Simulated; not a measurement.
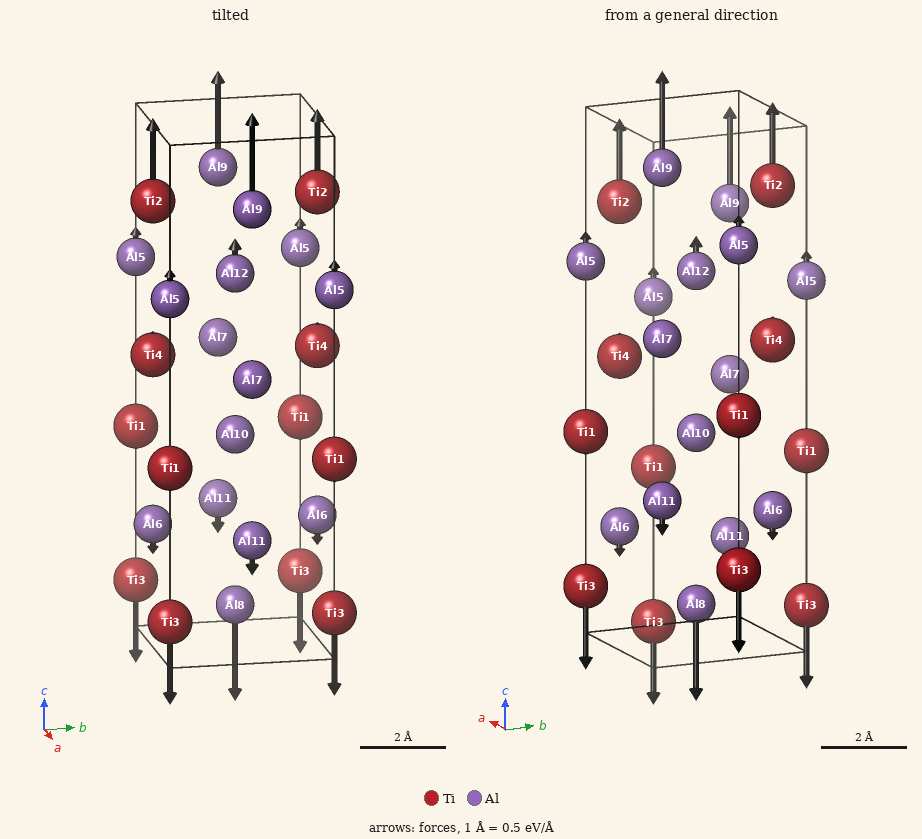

A spheres-only rendering, viewed slightly off an axis and from a general direction. The lines enclose the simulation cell; boundary atoms appear with their images. The arrows are the computed forces on the atoms.

System: TiAl2. Computational set-up: unnamed code, DFT PBEsol, scalar-relativistic, plane waves, PAW, a kinetic-energy cutoff of 420 eV, k-grid 12×12×4, Gaussian smearing of 0.15 eV, no spin polarisation.

Question: Is the structure at rest?

Answer: No. The atoms still feel forces of up to about 0.97 eV/Å, far above a usual threshold of 0.01 to 0.03 eV/Å.

Question: Which atom is pushed hardest?

Answer: Al8 and Al9, about 0.97 eV/Å.

The structure comes from a structure as deposited in the Crystallography Open Database. The cell was then strained or its atoms displaced on purpose. It was run through an electronic-structure code as a DFT input.

The PBEsol single point behind this (12 atoms in its input) needed 34 s (wall time) on 2 threads of Arm Neoverse V2, with a peak memory of 1.1 GiB. The host was shared with other jobs. The program was a development build.
